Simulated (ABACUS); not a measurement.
## Electronic-structure run, with input and output: Ti (part 1 of 2)

Ti (Im-3m, 1 atom in the cell), computed with Kohn-Sham DFT of a periodic cell, PW91, GBRV ultrasoft 1.5 PBE, no spin polarisation (ABACUS 3.10.1).

The structure derives from an entry of the Crystallography Open Database.

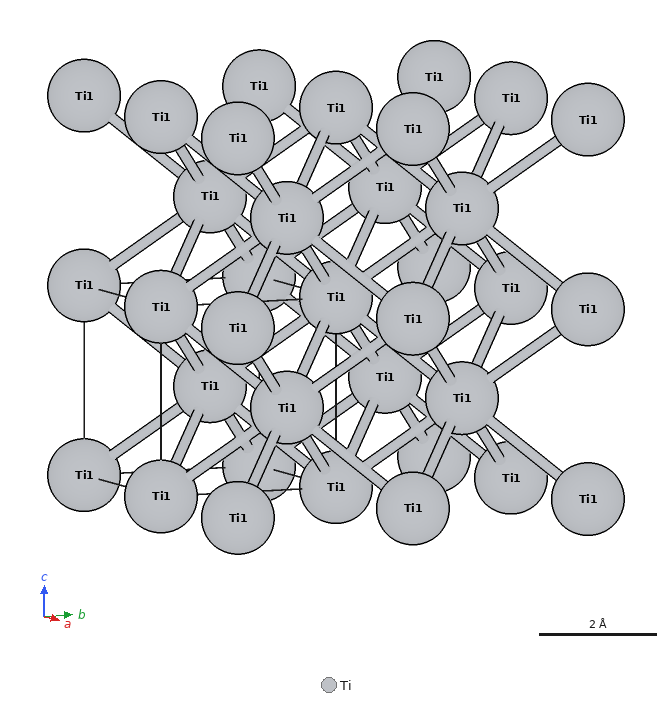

*The structure (ball-and-stick view of the cell 2 times as large as that of the calculation, set on its symmetry axes, repeated 2 × 2 × 2, seen slightly off an axis; atoms are numbered from 1 in the order of the input).*

Near neighbours in the crystal (not all of them lie inside the picture): Ti has 8 Ti at 2.84 Å.

Results in brief:

- outcome: converged
- space group (tolerance 0.01 Å): Im-3m (229)
- electrons treated: 12
- free energy: −1623.4471 eV
- Fermi energy of the self-consistent step: 12.862 eV
- gap on the k-point mesh: none (metallic)
- pressure: −3.01 GPa
- largest force (length of the vector): under 0.001 eV/Å
- hardware: 4 threads of Intel Xeon (Granite Rapids), 16 GiB of memory available, shared host

Input:
```
INPUT_PARAMETERS
suffix              Ti
calculation         scf
basis_type          pw
pseudo_dir          ./
latname             bcc
symmetry            1
dft_functional      GGA_X_PW91+GGA_C_PW91
ecutwfc             40
pseudo_rcut         10
nspin               1
nbands              16
ks_solver           dav
smearing_method     fd
smearing_sigma      0.00367493
scf_thr             1e-08
scf_nmax            100
mixing_type         broyden
mixing_beta         0.7
cal_force           1
cal_stress          1
ecutrho             320
out_chg             1
kpar                4
```

File STRU:
```
ATOMIC_SPECIES
Ti 47.8670 ti_pbe_v1.4.uspp.F.UPF

LATTICE_CONSTANT
6.2020811410

ATOMIC_POSITIONS
Direct

Ti
0.0
1
0.0000000000 0.0000000000 0.0000000000 1 1 1
```

File KPT:
```
K_POINTS
0
Gamma
9 9 9 0 0 0
```

Run as:
```bash
OMP_NUM_THREADS=1 mpirun -np 4 abacus > log
```

Log:
```
ABACUS v3.10.1

               Atomic-orbital Based Ab-initio Computation at UStc

 ------------------------------------------------------------------------------------

 READING GENERAL INFORMATION
                           global_out_dir = OUT.Ti/
                           global_in_card = INPUT
                               pseudo_dir = ./
                              orbital_dir =
                                    DSIZE = 4
                                    GSIZE = 1

 READING UNITCELL INFORMATION
                                    ntype = 1
                  lattice constant (Bohr) = 6.20208
              lattice constant (Angstrom) = 3.282

 READING ATOM TYPE 1
                               atom label = Ti
                      L=0, number of zeta = 1
                      L=1, number of zeta = 1
                      L=2, number of zeta = 1
             number of atom for this type = 1

                        TOTAL ATOM NUMBER = 1
DIRECT COORDINATES
    atom                   x                   y                   z     mag                  vx                  vy                  vz
taud_Ti1            0.0000000000        0.0000000000        0.0000000000  0.0000        0.0000000000        0.0000000000        0.0000000000

                          Volume (Bohr^3) = 119.284
                             Volume (A^3) = 17.676

 Lattice vectors: (Cartesian coordinate: in unit of a_0)
                 +0.5                +0.5                +0.5
                 -0.5                +0.5                +0.5
                 -0.5                -0.5                +0.5
 Reciprocal vectors: (Cartesian coordinate: in unit of 2 pi/a_0)
                   +1                  -0                  +1
                   -1                  +1                  -0
                   +0                  -1                  +1
 The esolver type has been set to : ksdft_pw

                PAO radial cut off (Bohr) = 10

 Read in pseudopotential file is ti_pbe_v1.4.uspp.F.UPF
                     pseudopotential type = US
          exchange-correlation functional = PBE
                 nonlocal core correction = 1
                        valence electrons = 12
                                     lmax = 2
                           number of zeta = 4
                     number of projectors = 6
                           L of projector = 0
                           L of projector = 0
                           L of projector = 1
                           L of projector = 1
                           L of projector = 2
                           L of projector = 2
 XC functional updated to : GGA_X_PW91+GGA_C_PW91
          exchange-correlation functional = GGA_X_PW91+GGA_C_PW91
     initial pseudo atomic orbital number = 10

 SETUP THE ELECTRONS NUMBER
            electron number of element Ti = 12
      total electron number of element Ti = 12
            AUTOSET number of electrons:  = 12
                           occupied bands = 6
                                   NBANDS = 16
                                   NLOCAL = 9

%%%%%%%%%%%%%%%%%%%%%%%%%%%%%%%%%%%%%%%%%%%%%%%%%%%%%%%%%%%%%%%%%%%%%%%%%%%%%%%%%%%%%%%%%%%%%%%%%%%%%%%%%%
 Warning: the number of valence electrons in pseudopotential > 4 for Ti: [Ar] 3d2 4s2
 Pseudopotentials with additional electrons can yield (more) accurate outcomes, but may be less efficient.
 If you're confident that your chosen pseudopotential is appropriate, you can safely ignore this warning.
%%%%%%%%%%%%%%%%%%%%%%%%%%%%%%%%%%%%%%%%%%%%%%%%%%%%%%%%%%%%%%%%%%%%%%%%%%%%%%%%%%%%%%%%%%%%%%%%%%%%%%%%%%

 SETUP THE PLANE WAVE BASIS
 energy cutoff for charge/potential (unit:Ry) = 160
            fft grid for charge/potential = [ 24, 24, 24 ]
                        fft grid division = [ 1, 1, 1 ]
        big fft grid for charge/potential = [ 32, 32, 32 ]
                                     nbxx = 32768
                                     nrxx = 13824

 SETUP PLANE WAVES FOR CHARGE/POTENTIAL
                    number of plane waves = 4093
                         number of sticks = 345

 PARALLEL PW FOR CHARGE/POTENTIAL
     PROC   COLUMNS(POT)             PW
        1            345           4093
 --------------- sum -------------------
        1            345           4093
                            number of |g| = 73
                                  max |g| = 154
                                  min |g| = 0

 energy cutoff for dense charge/potential (unit:Ry) = 320
      fft grid for dense charge/potential = [ 32, 32, 32 ]
                                     nrxx = 32768

 SETUP PLANE WAVES FOR dense CHARGE/POTENTIAL
                    number of plane waves = 11489
                         number of sticks = 693

 PARALLEL PW FOR dense CHARGE/POTENTIAL
     PROC   COLUMNS(POT)             PW
        1            693          11489
 --------------- sum -------------------
        1            693          11489
                            number of |g| = 145
                                  max |g| = 310
                                  min |g| = 0

----------- Double Check Mixing Parameters Begin ------------
mixing_type: broyden
mixing_beta: 0.7
mixing_gg0: 1
mixing_gg0_min: 0.1
mixing_ndim: 8
----------- Double Check Mixing Parameters End ------------

 LATTICE VECTORS: (CARTESIAN COORDINATE: IN UNIT OF A0)
                 +0.5                +0.5                +0.5
                 -0.5                +0.5                +0.5
                 -0.5                -0.5                +0.5
                       right hand lattice = 1
                                   NORM_A = 0.866025
                                   NORM_B = 0.866025
                                   NORM_C = 0.866025
                           ALPHA (DEGREE) = 70.5288
                           BETA  (DEGREE) = 109.471
                           GAMMA (DEGREE) = 70.5288

 The lattice vectors have been changed (STRU_SIMPLE.cif)

(for optimal symmetric configuration:)
                             BRAVAIS TYPE = 2
                     BRAVAIS LATTICE NAME = 02. Cubic I (body-centered)
                                    ibrav = 2
                                    IBRAV = 2
                                  BRAVAIS = BODY CENTERED CUBIC
                       LATTICE CONSTANT A = 1
Original cell was already a primitive cell.
                        ROTATION MATRICES = 48
              PURE POINT GROUP OPERATIONS = 48
                   SPACE GROUP OPERATIONS = 48
                              POINT GROUP = O_h
               POINT GROUP IN SPACE GROUP = O_h

 SETUP K-POINTS
                                    nspin = 1
                   Input type of k points = Monkhorst-Pack(Gamma)
                                   nkstot = 729
                       right hand lattice = 1
(for reciprocal lattice: )
                             BRAVAIS TYPE = 3
                     BRAVAIS LATTICE NAME = 03. Cubic F (face-centered)
                                    ibrav = 3
                       right hand lattice = 1
(for k-lattice: )
                             BRAVAIS TYPE = 3
                     BRAVAIS LATTICE NAME = 03. Cubic F (face-centered)
                                    ibrav = 3
                       right hand lattice = 1
                        ROTATION MATRICES = 48
                               nkstot_ibz = 35
K-POINTS REDUCTION ACCORDING TO SYMMETRY
     IBZ    DIRECT_X    DIRECT_Y    DIRECT_Z  WEIGHT  ibz2bz
       1  0.00000000  0.00000000  0.00000000  0.0014       0
       2  0.11111111  0.11111111  0.00000000  0.0165       1
       3  0.22222222  0.22222222  0.00000000  0.0165       2
       4  0.33333333  0.33333333  0.00000000  0.0165       3
       5  0.44444444  0.44444444  0.00000000  0.0165       4
       6  0.11111111  0.22222222  0.11111111  0.0329      11
       7  0.11111111  0.33333333  0.22222222  0.0658      12
       8  0.33333333  0.44444444  0.11111111  0.0658      13
       9  0.44444444 -0.11111111  0.44444444  0.0329      14
      10  0.22222222  0.44444444  0.22222222  0.0329      22
      11  0.44444444 -0.22222222  0.33333333  0.0658      23
      12  0.33333333 -0.33333333  0.33333333  0.0110      33
      13  0.11111111  0.11111111  0.11111111  0.0082      91
      14  0.22222222  0.22222222  0.11111111  0.0329      92
      15  0.11111111  0.33333333  0.33333333  0.0329      93
      16  0.44444444  0.44444444  0.11111111  0.0329      94
      17  0.22222222  0.33333333  0.22222222  0.0329     102
      18  0.33333333  0.44444444  0.22222222  0.0658     103
      19  0.44444444 -0.22222222  0.44444444  0.0329     104
      20  0.11111111  0.33333333  0.11111111  0.0110     109
      21  0.44444444 -0.33333333  0.33333333  0.0329     113
      22  0.22222222  0.44444444  0.11111111  0.0329     118
      23  0.44444444 -0.11111111  0.33333333  0.0329     127
      24  0.44444444 -0.22222222  0.22222222  0.0329     128
      25  0.33333333 -0.22222222  0.33333333  0.0329     137
      26  0.22222222  0.22222222  0.22222222  0.0082     182
      27  0.33333333  0.33333333  0.22222222  0.0329     183
      28  0.44444444  0.44444444  0.22222222  0.0329     184
      29  0.33333333  0.44444444  0.33333333  0.0329     193
      30  0.44444444 -0.33333333  0.44444444  0.0329     194
[... 5 further k points ...]

                               nkstot now = 35
[... K-POINTS DIRECT COORDINATES: 35 rows ...]

           k-point number in this process = 9
       minimum distributed K point number = 8
[... stars of the k points ...]

[... K-POINTS CARTESIAN COORDINATES: 9 rows ...]

[... K-POINTS DIRECT COORDINATES: 9 rows ...]

 SETUP PLANE WAVES FOR WAVE FUNCTIONS
     energy cutoff for wavefunc (unit:Ry) = 40
              fft grid for wave functions = [ 24, 24, 24 ]
                    number of plane waves = 887
                         number of sticks = 129

 PARALLEL PW FOR WAVE FUNCTIONS
     PROC   COLUMNS(POT)             PW
        1            129            887
 --------------- sum -------------------
        1            129            887

 SETUP NONLOCAL PSEUDOPOTENTIALS IN PLANE WAVE BASIS
 Ti non-local projectors:
 projector 1 L=0
 projector 2 L=0
 projector 3 L=1
 projector 4 L=1
 projector 5 L=2
 projector 6 L=2
      TOTAL NUMBER OF NONLOCAL PROJECTORS = 18

 Init Non-Local PseudoPotential table :
 Init Non-Local-Pseudopotential done.

                                     npwx = 531

 Make real space PAO into reciprocal space.
       max mesh points in Pseudopotential = 673
     dq(describe PAO in reciprocal space) = 0.01
                                    max q = 763

 number of pseudo atomic orbitals for Ti is 4
WARNING: norm of atomic wavefunction # 3 of atomic type Ti is 0.999989, renormalized

 -------------------------------------------
 SELF-CONSISTENT
 -------------------------------------------
                                 init_chg = atomic

 PW ALGORITHM --------------- ION=   1  ELEC=   1--------------------------------

 Density error is 0.698818917669
                          Error Threshold = 0.01
```
